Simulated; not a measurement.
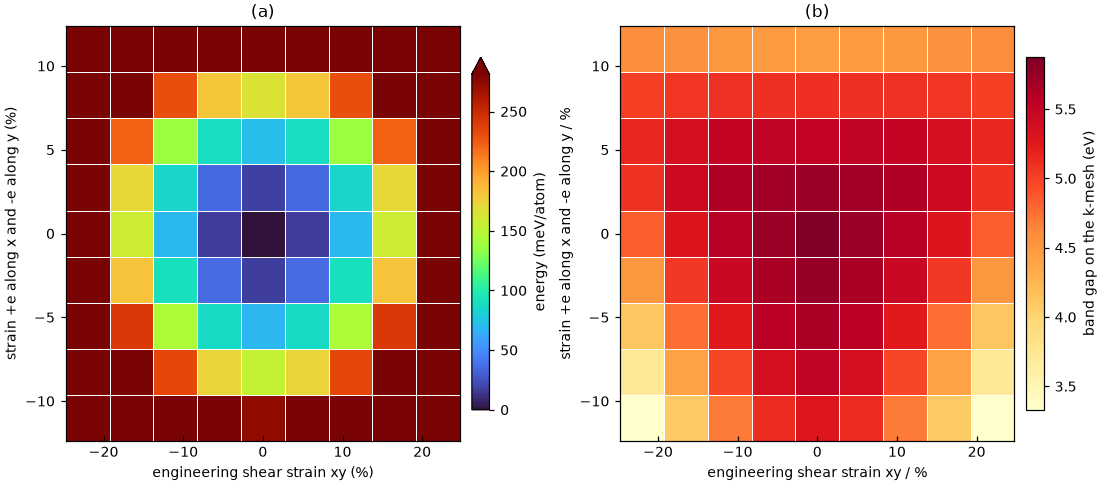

AlBO₃ (R-3c, No. 167; 10 atoms in the cell). The energy is mapped over two homogeneous strains (x along [1 0 0], y along [1 2 0], z along [0 0 1] of the conventional cell). First axis: engineering shear strain xy. Second axis: strain +e along x and -e along y. Nothing is relaxed (fractional coordinates fixed). Grid: 9 × 9 points; 45 points were computed and 36 follow by symmetry. Points are written as (first, second). Energies: meV/atom, counted from the lowest grid point. These are results of DFT PBE, scalar-relativistic, plane waves, PAW, not measurements. Settings: cutoff 520 eV, k-mesh 6×6×6, gaussian smearing 0.05 eV, no spin polarisation.

Panel (a) is the energy; panel (b) is the computed band gap on the k-mesh, in eV.

In the figure: one coloured cell a grid point, one colour for all values above the top of the scale.

> How does the band gap on the k-mesh vary over the map, and what is it at the lowest grid point?

It runs from 3.33 eV at (−22.0 %, −11.00 %) to 5.87 eV at (0.0 %, 0.00 %). At the lowest grid point, (0.0 %, 0.00 %), it is 5.87 eV.

The run behind this (10 atoms in its input) took 6.8 min on 2 threads of Arm Neoverse V2. The command was `dft run input.yaml --threads 2 --pin off --max-ram 4096MiB --backend cpu --events-out ev --progress --plain --runs-dir out`. The host was shared, and the program was a development build.
